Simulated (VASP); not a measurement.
## Se: 7 runs along one coordinate

System: Se (3 atoms in the cell).
Method: Kohn-Sham DFT of a periodic cell, PBEsol, VASP PAW PBE potentials, recommended, no spin polarisation (VASP 6.6.1).

The 7 runs differ only in the geometry, by an even scaling of the cell at fixed fractional positions. The structure derives from an entry of the Crystallography Open Database.

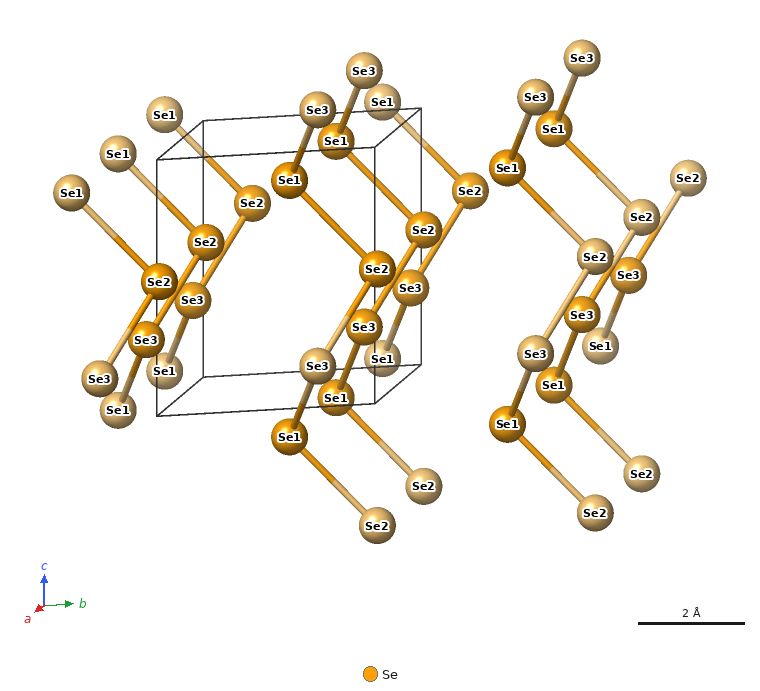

Figure 1. The structure of run 4 (ball-and-stick view of the cell of the calculation, repeated 2 × 2 × 1, seen slightly off an axis; neighbours outside the cell are drawn fainter; atoms are numbered from 1 in the order of the input).

### INCAR of run 4
```
ALGO = Normal
EDIFF = 1E-7
ENCUT = 520
GGA = PS
ISIF = 2
ISMEAR = -1
LASPH = True
LCHARG = False
LREAL = False
LWAVE = False
NBANDS = 16
NELM = 100
PREC = Accurate
SIGMA = 0.05
```

### KPOINTS of run 4
```
k-points
0
Gamma
  7 7 6
```

### POSCAR of run 4
```
Se
1.0
    4.3662000000      0.0000000000      0.0000000000
   -2.1831000000      3.7812401180      0.0000000000
    0.0000000000      0.0000000000      4.9536000000
Se
3
Direct
    0.7746000000      0.7746000000      0.0000000000
    0.0000000000      0.2254000000      0.6666666667
    0.2254000000      0.0000000000      0.3333333333
```

Command:
```bash
cat potpaw_PBE.64/Se/POTCAR > POTCAR
mpirun -np 1 vasp_std > vasp.out
```

Lattice vectors (Å) and fractional positions of run 4:
```
   4.366200    0.000000    0.000000
  -2.183100    3.781240    0.000000
   0.000000    0.000000    4.953600
Se  0.774600  0.774600  0.000000
Se -0.000000  0.225400  0.666667
Se  0.225400  0.000000  0.333333
```

Run 5 differs from it as follows:
```diff
-    4.3662000000      0.0000000000      0.0000000000
-   -2.1831000000      3.7812401180      0.0000000000
-    0.0000000000      0.0000000000      4.9536000000
+    4.3951160745      0.0000000000      0.0000000000
+   -2.1975580372      3.8062821731      0.0000000000
+    0.0000000000      0.0000000000      4.9864062541
```

### Results, with one run withheld

```csv
run,volume per atom (Å³),"free energy per atom, from the lowest run given (meV)",pressure (GPa),gap on the mesh (eV)
1,25.625,23.59,4.47,1.07
2,26.170,10.99,2.95,1.10
3,26.716,3.29,1.59,1.12
4,27.261,0.00,0.36,1.14
5,27.806,?,?,?
6,28.351,4.87,−1.73,1.13
7,28.896,12.26,−2.61,1.11
```

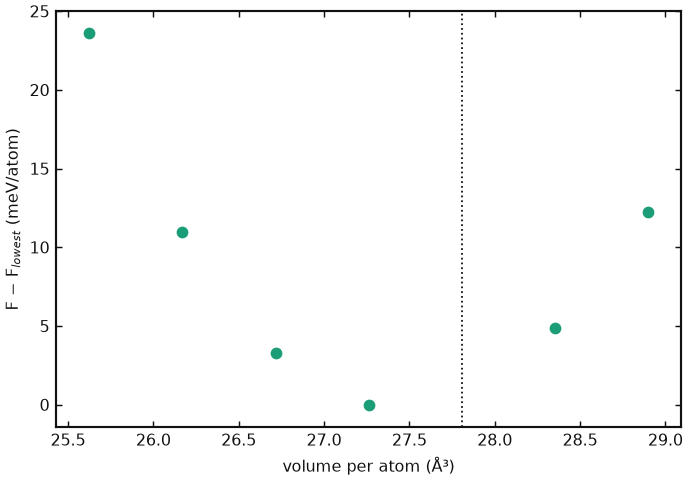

Figure 2. Free energy per atom of the runs given; the dotted line marks run 5.

Fit the runs given and predict run 5.

A cubic polynomial in V^(−2/3) (the Birch–Murnaghan form), fitted to the 6 runs given, misses them by under 0.01 meV per atom. With x = V^(−2/3) − 0.11076 Å⁻², it reads F = 0.42085 + 1491.9 x + 9.0316e+05 x² + 1.7312e+06 x³ (meV per atom). At run 5 it gives 0.66 meV per atom, and the run itself gives 0.66. The slope of the fit gives a pressure −dF/dV of −0.73 GPa there, and the run prints −0.74 GPa. The fit has its minimum at 27.436 Å³ per atom, where V d²F/dV² gives 56.4 GPa. Cell shape and fractional positions are held, so this is the stiffness under even scaling; the relaxed bulk modulus wasn't computed and can be far lower in a crystal of layers, chains or molecules like this one. The gap on the mesh lies between 1.07 eV (run 1) and 1.15 eV (run 5); run 5 has 1.15 eV. These are gaps of this functional on this mesh, which can miss the band edges; they aren't the measured gap.

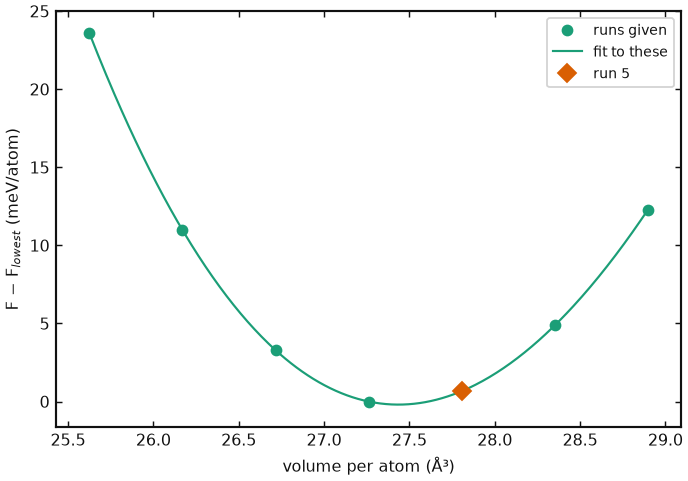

Figure 3. The fit and the withheld run.

### OSZICAR and lines of OUTCAR (run 5)
```
N       E                     dE             d eps       ncg     rms          rms(c)
DAV:   1     0.798037570223E+02    0.79804E+02   -0.72345E+03  1280   0.937E+02
DAV:   2    -0.630874409485E+01   -0.86113E+02   -0.81926E+02  1672   0.153E+02
DAV:   3    -0.115503407654E+02   -0.52416E+01   -0.52246E+01  1632   0.432E+01
DAV:   4    -0.115858316295E+02   -0.35491E-01   -0.35488E-01  1640   0.419E+00
DAV:   5    -0.115860842613E+02   -0.25263E-03   -0.25262E-03  1688   0.349E-01    0.681E+00
DAV:   6    -0.115131998733E+02    0.72884E-01   -0.35830E-02  1520   0.116E+00    0.418E+00
DAV:   7    -0.114848512586E+02    0.28349E-01   -0.72450E-02  1456   0.160E+00    0.190E-01
DAV:   8    -0.114841027573E+02    0.74850E-03   -0.84706E-03  1464   0.553E-01    0.852E-02
DAV:   9    -0.114841634406E+02   -0.60683E-04   -0.24704E-04  1808   0.101E-01    0.277E-02
DAV:  10    -0.114841749489E+02   -0.11508E-04   -0.27517E-05  1576   0.341E-02    0.601E-03
DAV:  11    -0.114841761146E+02   -0.11657E-05   -0.48697E-06  1720   0.127E-02    0.357E-03
DAV:  12    -0.114841759974E+02    0.11716E-06   -0.98071E-07  1608   0.608E-03    0.785E-04
DAV:  13    -0.114841759849E+02    0.12471E-07   -0.13249E-07  1280   0.208E-03
   1 F= -.11484176E+02 E0= -.11484176E+02  d E =-.671640E-06
[... from OUTCAR:]
  free energy    TOTEN  =       -11.48417598 eV
  energy without entropy =      -11.48417531  energy(sigma->0) =      -11.48417565
 E-fermi :   2.9320     XC(G=0):  -8.9516     alpha+bet : -7.7220
  free  energy   TOTEN  =       -11.4841759849 eV
  energy  without entropy=      -11.4841753133  energy(sigma->0) =      -11.48417565
```

Wall time of the runs with 3 atoms in the input: PBEsol single point, 33 s; PBEsol equation of state (6 runs), 30 to 40 s each. They ran on one MPI rank of Intel Xeon Platinum 8259CL (Skylake/Cascade Lake). The times give a sense of scale, and aren't a controlled comparison. The hosts were shared, so the times are rough.
